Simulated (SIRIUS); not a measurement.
**A series of single points on HfB**

System: HfB (Fm-3m, 2 atoms in the cell).
Method: Kohn-Sham DFT of a periodic cell, PBEsol, dojo-sr-pbesol-0.4.1-standard, no spin polarisation (SIRIUS 7.12.0).

The 7 runs differ only in the geometry, by an even scaling of the cell at fixed fractional positions. The structure derives from an entry of the Crystallography Open Database.

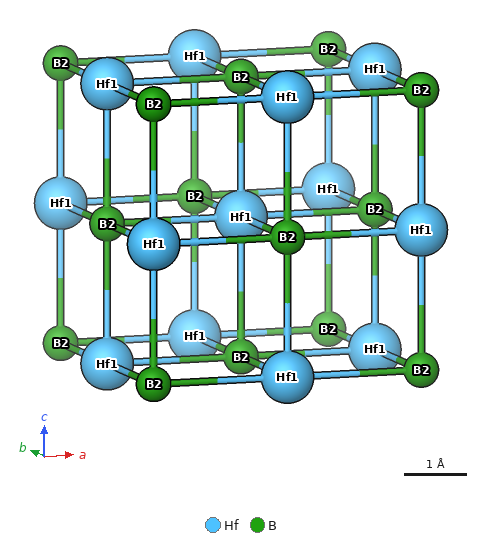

Figure 1. The structure of run 4 (ball-and-stick view of the cell 4 times as large as that of the calculation, set on its symmetry axes, seen slightly off an axis; atoms are numbered from 1 in the order of the input). An atom can appear more than once, as a periodic image.

## Input of run 4
```
{
  "control": {
    "processing_unit": "cpu",
    "verbosity": 2,
    "num_bands_to_print": 14,
    "print_forces": true,
    "print_stress": true
  },
  "parameters": {
    "electronic_structure_method": "pseudopotential",
    "xc_functionals": ["XC_GGA_X_PBE_SOL", "XC_GGA_C_PBE_SOL"],
    "gk_cutoff": 8.8,
    "pw_cutoff": 17.6,
    "ngridk": [10, 10, 10],
    "shiftk": [0, 0, 0],
    "smearing": "fermi_dirac",
    "smearing_width": 0.0018374661,
    "num_bands": 14,
    "num_mag_dims": 0,
    "num_dft_iter": 100,
    "energy_tol": 1e-08,
    "density_tol": 1e-06
  },
  "iterative_solver": {
    "type": "davidson",
    "min_tolerance": 1e-10
  },
  "mixer": {
    "type": "anderson",
    "beta": 0.7,
    "max_history": 8
  },
  "settings": {
    "tol_ne": 1e-10,
    "pseudo_grid_cutoff": 6.5
  },
  "unit_cell": {
    "lattice_vectors": [
      [0.0, 4.365267347886, 4.365267347886],
      [4.365267347886, 0.0, 4.365267347886],
      [4.365267347886, 4.365267347886, 0.0]
    ],
    "atom_coordinate_units": "lattice",
    "atom_types": ["Hf", "B"],
    "atom_files": {
      "Hf": "Hf.json",
      "B": "B.json"
    },
    "atoms": {
      "Hf": [
        [0.5, 0.5, 0.5]
      ],
      "B": [
        [0.0, 0.0, 0.0]
      ]
    }
  }
}
```

Command:
```bash
upf_to_json Hf.upf
upf_to_json B.upf
OMP_NUM_THREADS=1 sirius.scf --input=sirius.json --output=out.json --task=0
```

Run 6 has the same physical settings and fractional positions; its lattice vectors (Å) are:
```
   0.000000    2.340398    2.340398
   2.340398    0.000000    2.340398
   2.340398    2.340398    0.000000
```

## Results, with one run withheld

| run | volume per atom (Å³) | free energy per atom, from the lowest run given (meV) | pressure (GPa) |
| --- | --- | --- | --- |
| 1 | 11.587 | 234.16 | 43.17 |
| 2 | 11.833 | 172.99 | 36.41 |
| 3 | 12.080 | 121.75 | 30.24 |
| 4 | 12.326 | 79.58 | 24.61 |
| 5 | 12.573 | 45.69 | 19.47 |
| 6 | 12.819 | ? | ? |
| 7 | 13.066 | 0.00 | 10.46 |

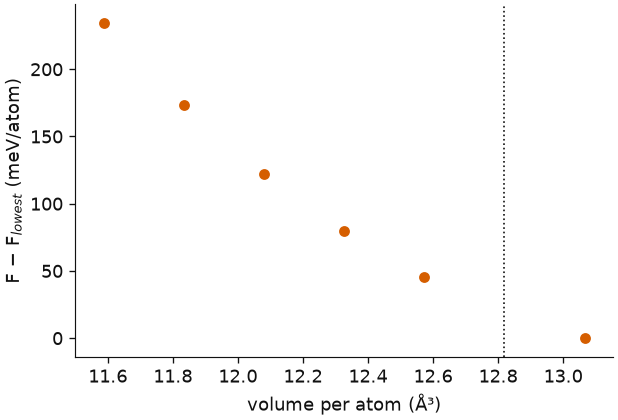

Figure 2. Free energy per atom of the runs given; the dotted line marks run 6.

Fit the runs given and predict run 6.

A cubic polynomial in V^(−2/3) (the Birch–Murnaghan form), fitted to the 6 runs given, misses them by at most 0.07 meV per atom. With x = V^(−2/3) − 0.18840 Å⁻², it reads F = 95.234 + 16281 x + 5.6219e+05 x² − 51758 x³ (meV per atom). At run 6 it gives 19.44 meV per atom, and the run itself gives 19.38. The slope of the fit gives a pressure −dF/dV of 14.79 GPa there, and the run prints 14.76 GPa. The fit has no minimum inside this range.

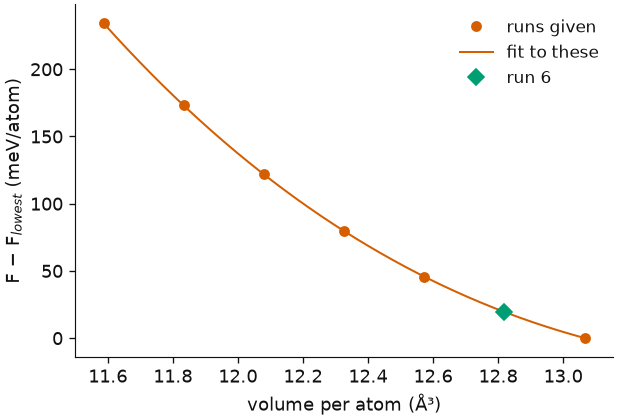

Figure 3. The fit and the withheld run.

## Some lines of the output (run 6)
```
[...]
[find] Efermi                         :       0.51756094
[find] Total energy                   :     -59.34615506 (Ha),    -118.69231013 (Ry)
[find] Efermi                         :       0.51756087
[find] Total energy                   :     -59.34615505 (Ha),    -118.69231011 (Ry)
[find] Efermi                         :       0.51756099
[find] Total energy                   :     -59.34615504 (Ha),    -118.69231009 (Ry)
[find] Total energy                   :     -59.34615507 (Ha),    -118.69231014 (Ry)
[find] Total energy                   :     -59.34615511 (Ha),    -118.69231021 (Ry)
[find] Efermi                         :       0.51756047
[find] Total energy                   :     -59.34615509 (Ha),    -118.69231018 (Ry)
[find] Efermi                         :       0.51756054
[find] Efermi                         :       0.51756050
[find] Efermi                         :       0.51756053
[find] Efermi                         :       0.51756057
```

Notes: Spin–orbit coupling is left out, which matters for Hf.

Run times: 7 timed runs behind this (PBEsol single point; inputs of 2 atoms) needed 16 to 29 s of wall time each (median 24 s), on one thread of Intel Xeon 6975P-C (Granite Rapids). The hosts were shared with other jobs.
